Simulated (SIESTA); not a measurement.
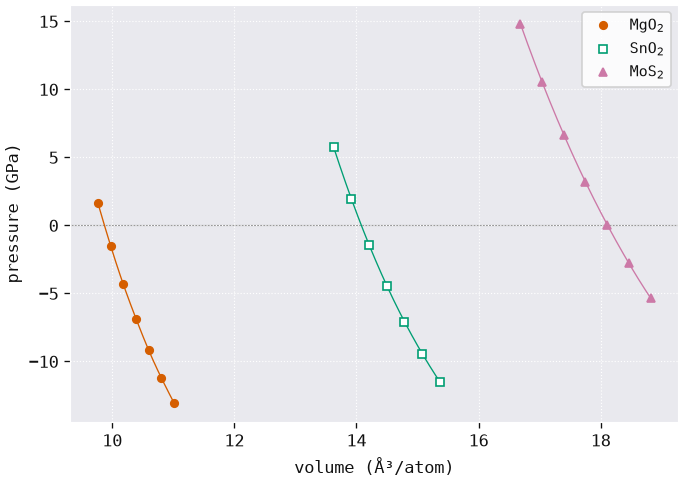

Computed with SIESTA 5.4.2: DFT in numerical atomic orbitals with pseudopotentials, no spin polarisation; energies at scaled volumes of the given cell, shape and fractions fixed, counted from the fit's minimum, third-order Birch-Murnaghan fit. Level: LDA.

- k mesh: 10×10×10
- occupations: Fermi–Dirac
- smearing width: 0.05 eV
- potentials: PseudoDojo 0.4 standard, converted to PSML, two zetas on semicore shells

Caption: Pressure against volume, with one curve for each compound, for MgO₂, MoS₂ and SnO₂ (all in space group R-3m (No. 166)).

The fitted equilibrium volumes, smallest first, are MgO₂ 9.871, SnO₂ 14.079, MoS₂ 18.111 Å³/atom. The fitted bulk moduli, smallest first, are MgO₂ 148.6, MoS₂ 151.6, SnO₂ 162.8 GPa. For MgO₂, the pressure falls from 1.63 GPa at volume 9.77 Å³/atom to −13.06 GPa at 11.01 Å³/atom, and changes sign near 9.87 Å³/atom. For SnO₂, the pressure falls from 5.75 GPa at volume 13.63 Å³/atom to −11.50 GPa at 15.37 Å³/atom, and changes sign near 14.08 Å³/atom. For MoS₂, the pressure falls from 14.81 GPa at volume 16.685 Å³/atom to −5.33 GPa at 18.815 Å³/atom, and changes sign near 18.11 Å³/atom.

Caveats: mulliken charges of long orbitals; the atomic fractions, and in a volume scan the shape, are frozen while scaling, which makes layered, chain and framework solids too stiff.

Wall time of the runs with 3 atoms in the input, where recorded: LDA single point (6 runs), 4.6 to 5.5 min each; LDA equation of state (3 runs), 6 to 36 min each. They ran on one thread of Arm Neoverse V1 or Arm Neoverse V2. This isn't a like-for-like benchmark. The hosts were shared with other jobs, which can slow a run.
